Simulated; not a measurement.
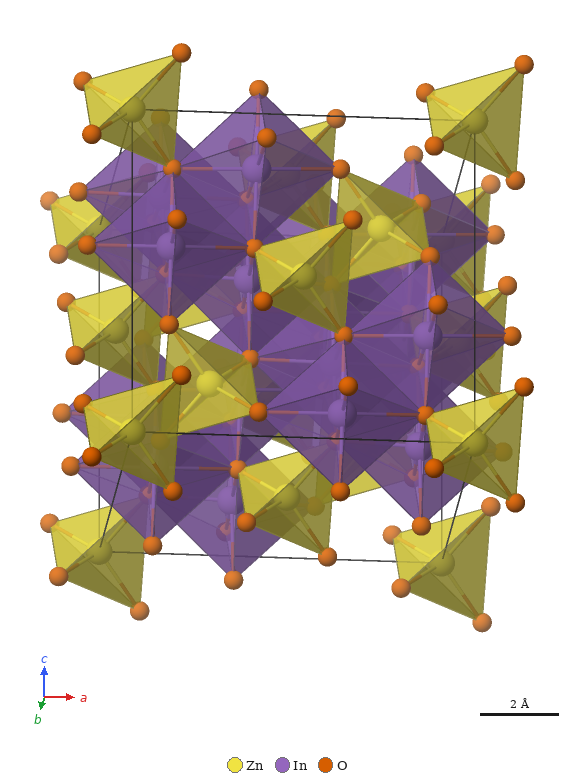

**Figure 1.** The structure (polyhedral view of the cell 4 times as large as that of the calculation, set on its symmetry axes, seen at an oblique angle; polyhedra are completed across the faces of the cell). An atom can appear more than once, as a periodic image.

## Run report: ZnIn₂O₄, band-structure calculation (part 1 of 2)

- system: ZnIn₂O₄ (Fd-3m, 14 atoms in the cell)
- method: DFT, HSE06, plane waves, PAW, no spin polarisation (unnamed code)

The structure derives from a Materials Project entry. The geometry comes from this level: r2SCAN. Figures and captions count atoms from 1; the log counts them from 0 in places.

## The input
```yaml
crystal:
  lattice:
    - [0.0, 4.4625370742, 4.4625370742]
    - [4.4625370742, 0.0, 4.4625370742]
    - [4.4625370742, 4.4625370742, 0.0]
  atoms:
    - { symbol: Zn, position: [0.25, 0.25, 0.25] }
    - { symbol: Zn, position: [0.0, 0.0, 0.0] }
    - { symbol: In, position: [0.625, 0.625, 0.125] }
    - { symbol: In, position: [0.625, 0.125, 0.625] }
    - { symbol: In, position: [0.125, 0.625, 0.625] }
    - { symbol: In, position: [0.625, 0.625, 0.625] }
    - { symbol: O, position: [0.38097655, 0.38097655, 0.38097655] }
    - { symbol: O, position: [0.8570703499, 0.38097655, 0.38097655] }
    - { symbol: O, position: [0.38097655, 0.8570703499, 0.38097655] }
    - { symbol: O, position: [0.38097655, 0.38097655, 0.8570703499] }
    - { symbol: O, position: [0.86902345, 0.86902345, 0.3929296501] }
    - { symbol: O, position: [0.86902345, 0.3929296501, 0.86902345] }
    - { symbol: O, position: [0.86902345, 0.86902345, 0.86902345] }
    - { symbol: O, position: [0.3929296501, 0.86902345, 0.86902345] }
kpoints:
  mp_grid: { grid: [4, 4, 4] }
  band_path:
    path:
      - [0.0, 0.0, 0.0]
      - [0.5, 0.0, 0.5]
      - [0.625, 0.25, 0.625]
      - [0.375, 0.375, 0.75]
      - [0.5, 0.5, 0.5]
      - [0.5, 0.25, 0.75]
      - [0.0, 0.0, 0.5]
    npoints: 1
hamiltonian:
  xc: hse06
scf:
  occupations: { method: fixed }
  n_extra_bands: 7
output:
  forces: true
  stress: true
  eigenvalues: true
```

## Log
```
Warning: output.stress: scf.convergence.dr2_threshold = 1e-7 eV (the SCF's general default) is looser than the 1.4e-9 eV advised for a printed stress (1e-10 eV for each atom of the cell: 14). What an SCF threshold leaves in a stress goes as its square root, and in the free energy as the threshold itself, and one threshold admits the most on a small cell: of the crystals measured, under no hybrid functional and no lock of the moments, on runs that ended without the residual-converged pass, on stresses that held no estimate of that error, the worst erred by over 100 MPa in a component at 1e-7 eV an atom and by under 5 at 1e-10. Set scf.convergence.dr2_threshold to 1.4e-9 eV or tighter. The threshold is an SCF's pass mark: one that does not reach it within its budget of iterations ends unconverged, or closes short of it on a stop that the run arms, and scf.convergence.dr2_threshold's page says what that costs each kind of run
Warning: output.stress: scf.exx.energy_threshold = 1e-6 eV is looser than the 1.4e-7 eV advised for a stress under a hybrid functional (1e-8 eV for each atom of the cell: 14). Every SCF of the exchange loop can meet its threshold on dr2 while the loop round them stops early: no threshold on dr2 bounds what that leaves in the stress. Set scf.exx.energy_threshold to 1.4e-7 eV or tighter. The threshold is the loop's pass mark: a loop that does not reach it within its budget of cycles ends unconverged, and scf.exx.energy_threshold's page has the law
scf.n_extra_bands = 7 over 62 filled bands (N_el = 124.0): the run solves 69 bands
Engine: dft, x86_64-unknown-linux-gnu
Pseudopotentials: kind: paw
Pseudopotential: Zn, paw, valence charge 12, recommended cutoff 420 eV (normal), Zn.paw
Pseudopotential: In, paw, valence charge 13, recommended cutoff 420 eV (normal), In.paw
Pseudopotential: O, paw, valence charge 6, recommended cutoff 420 eV (normal), O.paw
Functional definition: HSE06
  parameter a = 0.25
  parameter omega = 0.11/bohr
  exchange = pbe_x - a*pbe_x_sr(omega) + a*exact_x_sr(omega)
  correlation = pbe_c
davidson cushion auto → on  (no smearing: the cushion is to keep the highest requested band from converging to the state above it; pin scf.eigensolver.cushion to override)
Crystal: 14 atoms, lattice volume = 177.736 Å³
Basis set: ecut = 420 eV, 3479 PW (Γ), exchange–correlation on 90×90×90 points (8 copies of the dense FFT grid, shifted against one another)
Bands: 69, of which v1, the nominal top of the filled ones, is band 62 counted from 1 (61 counted from 0)
Symmetry: 48 space group operations
Space group: Fd-3m (ITA 227), of the structure as read, at distance tolerance 5.6e-5 Å
k-points: 8 of 64
Non-local potential: Zn, projectors of the file, l = 0: 2, l = 1: 2, l = 2: 3, l = 3: 1
Non-local potential: In, projectors of the file, l = 0: 2, l = 1: 2, l = 2: 2, l = 3: 2
Non-local potential: O, projectors of the file, l = 0: 2, l = 1: 2, l = 2: 1
PAW form: soft (Blöchl's): semilocal exchange-correlation on the pseudo side does not see the compensation charge
PAW frozen core: Zn, regenerated for the run's functional, and the local potential with it (the file was generated under x = pbe(κ = 0.804, μ = 0.2195149727645171), c = pbe(β = 0.06672455060314922))
PAW frozen core: In, regenerated for the run's functional, and the local potential with it (the file was generated under x = pbe(κ = 0.804, μ = 0.2195149727645171), c = pbe(β = 0.06672455060314922))
PAW frozen core: O, regenerated for the run's functional, and the local potential with it (the file was generated under x = pbe(κ = 0.804, μ = 0.2195149727645171), c = pbe(β = 0.06672455060314922))
PAW one-centre angular grid: Zn, 590 points (default); XC on 64 Gauss nodes
PAW one-centre angular grid: In, 590 points (default); XC on 64 Gauss nodes
PAW one-centre angular grid: O, 110 points (default); XC on 96 Gauss nodes
Initial density: superposition of atomic densities (neutral atoms: chi_scale 0, normalization atom), corrected by the library's trained network
Initial wavefunctions: pseudopotential atomic-orbital guess
Functional: x = pbe(κ = 0.804, μ = 0.2195149727645171), c = pbe(β = 0.06672455060314922), warm-up for x = pbe(κ = 0.804, μ = 0.2195149727645171) + 0.25 (exact − pbe) at short range (hse, ω = 0.20786987370883472 Å⁻¹), c = pbe(β = 0.06672455060314922); HSE06 as pw.x's `hse` composes it (authors' and Libxc's form: `xc: wpbeh`)
SCF iter   1: F=—  HF=-33569.907418 eV  |F-HF|=—  |Δ(HF+E_count)|=         —  Δρ=1.89e-3  dr2=4.22e-3  ethr=1.77e-3  ⟨swp⟩=8.4  Hψ=2599  notcnv=0
preconditioner: auto → none  [insulator: Δε(μ)=1.374 eV  Ē_g=13.674 eV  n_scr=58 (ndim 8)  ℏωp=31.0 eV  f_vac=0.037]
SCF iter   2: F=—  HF=-33569.913051 eV  |F-HF|=—  |Δ(HF+E_count)|=   5.63e-3  Δρ=7.43e-4  dr2=6.39e-4  ethr=3.40e-6  ⟨swp⟩=6.4  Hψ=2314  notcnv=0  defer=5
SCF iter   3: F=-33569.913349 eV  HF=-33569.913141 eV  |F-HF|=2.09e-4  |Δ(HF+E_count)|=   8.95e-5  Δρ=3.41e-4  dr2=6.66e-5  ethr=5.16e-7  ⟨swp⟩=4.0  Hψ=1625  notcnv=0
SCF 1 stopped early in 3 iterations: F = -33569.913349 eV  dr2 = 6.66e-5
  greatest PAW one-centre occupation: 0.990 electrons in one spin orbital (limit 2), on the In atom at site 5 (counted from 0), in its partial waves of l = 2
Initial density: handed on by an earlier stage of this run
Initial wavefunctions: those handed on with the density
Functional: x = pbe(κ = 0.804, μ = 0.2195149727645171) + 0.25 (exact − pbe) at short range (hse, ω = 0.20786987370883472 Å⁻¹), c = pbe(β = 0.06672455060314922); HSE06 as pw.x's `hse` composes it (authors' and Libxc's form: `xc: wpbeh`)
Exchange kernel: α = 0.2500, screened, ω = 0.2079 Å⁻¹, Wigner–Seitz truncation, v(0) = 1046.7946 eV·Å³, q-mesh 4×4×4, nearest image of the exchange supercell L = 25.24 Å, pair-density grid 32×32×32, without the augmentation charges, whose exchange is taken in its separable form by FFT convolution over the k-point mesh (sized by the pseudopotential files, 36×36×36 at the most), smooth part of the exact exchange by density-matrix convolution in up to 5.29 GiB of GPU memory as planned if the GPU has room (build and FFT work areas not counted)
Frozen-core exchange: fock
SCF iter   1: F=—  HF=-33584.292188 eV  |F-HF|=—  |Δ(HF+E_count)|=         —  Δρ=1.62e-2  dr2=2.78e-1  ethr=5.37e-7  ⟨swp⟩=8.9  Hψ=3444  notcnv=0
preconditioner: auto → none  [insulator: Δε(μ)=2.925 eV  Ē_g=16.285 eV  n_scr=58 (ndim 8)  ℏωp=31.0 eV  f_vac=0.037]
SCF iter   2: F=—  HF=-33584.213362 eV  |F-HF|=—  |Δ(HF+E_count)|=   7.88e-2  Δρ=5.38e-3  dr2=3.09e-2  ethr=5.37e-7  ⟨swp⟩=6.2  Hψ=2564  notcnv=0
SCF iter   3: F=—  HF=-33584.273738 eV  |F-HF|=—  |Δ(HF+E_count)|=   6.04e-2  Δρ=4.36e-3  dr2=1.93e-2  ethr=5.37e-7  ⟨swp⟩=5.0  Hψ=2421  notcnv=0
SCF iter   4: F=—  HF=-33584.269447 eV  |F-HF|=—  |Δ(HF+E_count)|=   4.29e-3  Δρ=1.52e-3  dr2=2.03e-3  ethr=5.37e-7  ⟨swp⟩=4.0  Hψ=1937  notcnv=0
SCF iter   5: F=—  HF=-33584.272011 eV  |F-HF|=—  |Δ(HF+E_count)|=   2.56e-3  Δρ=9.32e-4  dr2=1.26e-3  ethr=5.37e-7  ⟨swp⟩=4.0  Hψ=1594  notcnv=0
SCF iter   6: F=—  HF=-33584.271662 eV  |F-HF|=—  |Δ(HF+E_count)|=   3.48e-4  Δρ=2.97e-4  dr2=1.92e-4  ethr=5.37e-7  ⟨swp⟩=4.0  Hψ=1672  notcnv=0
iter 7 solved again at ethr=1.77e-9 eV; its pass at ethr=1.26e-7 eV (dr2=2.20e-6 eV) is discarded
SCF iter   7: F=-33584.271611 eV  HF=-33584.271612 eV  |F-HF|=8.77e-7  |Δ(HF+E_count)|=   5.06e-5  Δρ=4.08e-5  dr2=6.16e-6  ethr=1.77e-9  ⟨swp⟩=4.0  Hψ=2944  notcnv=0
eigensolver tolerance schedule: the retry pair's looser diagonalisation over-reported the residual by 0.24 of it (diagonalisation noise at 0.25 of the residual, at the tolerance the schedule requests for it); recorded, not acted on — ethr = c·dr2/N_el stays at c = 1.0e-1
SCF 2 stopped early in 7 iterations: F = -33584.271611 eV  dr2 = 6.16e-6
  Residual-converged pass: ⟨swp⟩=3.5  Hψ=1634  notcnv=0  max |occ|·‖R‖ = 6.4e-6 eV (tolerance 6.7e-6 eV)  dr2=6.11e-6  dr2_onsite=2.37e-7  max |Δocc| = 0.0e0
  greatest PAW one-centre occupation: 0.992 electrons in one spin orbital (limit 2), on the In atom at site 3 (counted from 0), in its partial waves of l = 2
hybrid outer 1: dexx = +7.853e-2 eV, tail = 2.00e-4 eV
Exchange kernel: α = 0.2500, screened, ω = 0.2079 Å⁻¹, Wigner–Seitz truncation, v(0) = 1046.7946 eV·Å³, q-mesh 4×4×4, nearest image of the exchange supercell L = 25.24 Å, pair-density grid 32×32×32, without the augmentation charges, whose exchange is taken in its separable form by FFT convolution over the k-point mesh (sized by the pseudopotential files, 36×36×36 at the most), smooth part of the exact exchange by density-matrix convolution in up to 5.29 GiB of GPU memory as planned if the GPU has room (build and FFT work areas not counted)
Frozen-core exchange: fock
SCF iter   1: F=—  HF=-33584.268378 eV  |F-HF|=—  |Δ(HF+E_count)|=         —  Δρ=9.62e-5  dr2=1.13e-5  ethr=8.06e-7  ⟨swp⟩=3.1  Hψ=1298  notcnv=0
preconditioner: auto → none  [insulator: Δε(μ)=2.954 eV  Ē_g=16.236 eV  n_scr=58 (ndim 8)  ℏωp=31.0 eV  f_vac=0.045]
SCF iter   2: F=—  HF=-33584.268381 eV  |F-HF|=—  |Δ(HF+E_count)|=   2.87e-6  Δρ=1.78e-5  dr2=7.37e-7  ethr=7.06e-9  ⟨swp⟩=4.4  Hψ=2055  notcnv=0
SCF iter   3: F=—  HF=-33584.268385 eV  |F-HF|=—  |Δ(HF+E_count)|=   3.69e-6  Δρ=1.50e-5  dr2=2.01e-7  ethr=1.75e-10  ⟨swp⟩=6.5  Hψ=2266  notcnv=0  defer=1
SCF iter   4: F=—  HF=-33584.268385 eV  |F-HF|=—  |Δ(HF+E_count)|=   4.98e-9  Δρ=4.46e-6  dr2=2.11e-8  ethr=1.44e-10  ⟨swp⟩=3.2  Hψ=1319  notcnv=0  defer=1
SCF iter   5: F=—  HF=-33584.268385 eV  |F-HF|=—  |Δ(HF+E_count)|=   9.73e-8  Δρ=2.91e-6  dr2=9.33e-9  ethr=9.37e-12  ⟨swp⟩=5.8  Hψ=2068  notcnv=0  defer=1
SCF iter   6: F=-33584.268385 eV  HF=-33584.268385 eV  |F-HF|=1.09e-10  |Δ(HF+E_count)|=   3.65e-9  Δρ=2.80e-7  dr2=4.48e-10  ethr=7.09e-12  ⟨swp⟩=3.0  Hψ=1414  notcnv=0
SCF 3 converged in 6 iterations: F = -33584.268385 eV  dr2 = 4.48e-10
  Residual-converged pass: ⟨swp⟩=2.8  Hψ=1421  notcnv=0  max |occ|·‖R‖ = 1.1e-6 eV (tolerance 1.2e-6 eV)  dr2=4.41e-10  dr2_onsite=7.32e-11  max |Δocc| = 0.0e0
  greatest PAW one-centre occupation: 0.992 electrons in one spin orbital (limit 2), on the In atom at site 5 (counted from 0), in its partial waves of l = 2
```

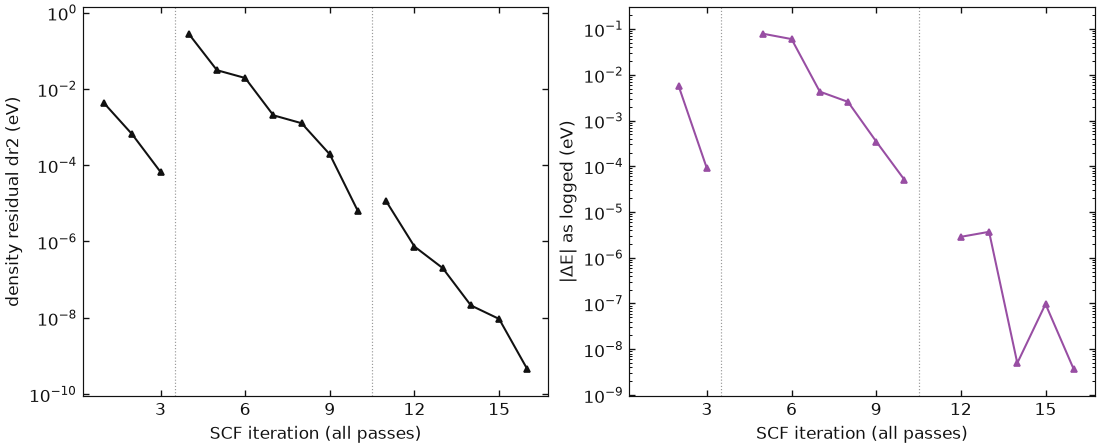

**Figure 2.** Convergence of the self-consistent field: density residual dr2 and size of the energy change against the SCF iteration. The run starts with a semilocal functional; after that each stretch between dotted lines is one SCF of the hybrid functional between two exact rebuilds of the exchange operator by the outer loop. Early passes are stopped at a loose threshold. The passes take 3, 7 and 6 iterations.

Run time: the HSE06 single point behind this (14 atoms in its input) took 1.8 min of wall time on one NVIDIA H100 GPU, with 2 threads of AMD EPYC 7R13 (Zen 3). The host was shared, and the unnamed code was a development build.
